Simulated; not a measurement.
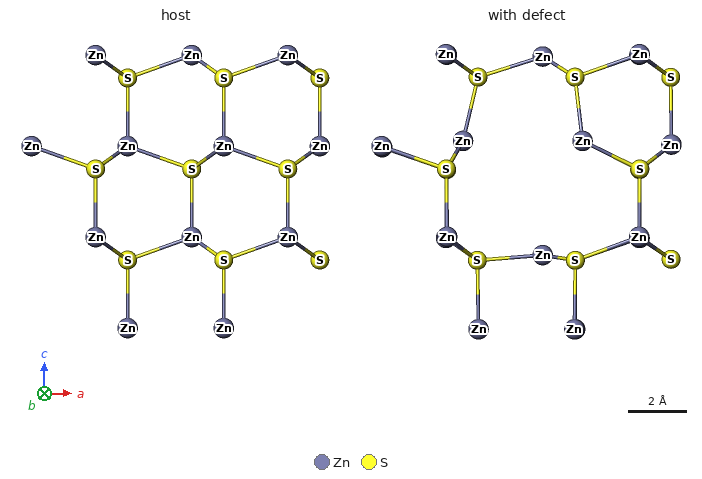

Left: perfect ZnS. Right: the same region with one point defect, after relaxing the atoms in a supercell of 48 sites. A ball-and-stick model of the atoms within 6.0 Å of one point, in a slice 5.0 Å thick across the line of sight, seen along the b axis.

Method: DFT PBE, scalar-relativistic, plane waves, PAW. Settings: plane-wave cutoff 420 eV; k-point mesh 2 × 2 × 2; occupations gaussian; smearing width 0.01 eV; mesh shifted by (0.5, 0.5, 0.5); no spin polarisation. The cell is small and the k-mesh coarse, so the numbers are rough. A uniform background neutralises the charged cell. The axes drawn are those of the host's conventional cell.

What kind of defect was made?

Answer. A sulfur atom is taken out (a vacancy).

The charge state of the cell is +2.

What does the relaxation do around it?

Answer. Around the empty S site the host had 4 Zn at 2.36 Å; after relaxation the nearest atoms are 4 Zn at 2.93 to 2.98 Å. Of the host's atoms, a zinc atom moves furthest from its site, by 0.62 Å.

Wall time of the runs, where recorded: PBE single point (48 atoms), 28 s; PBE relaxation (47 atoms), 3.7 min. They ran on 4 threads of Intel Xeon Platinum 8259CL (Skylake/Cascade Lake). Each time covers all that its run computed. The machines were shared, and the program was a development build.
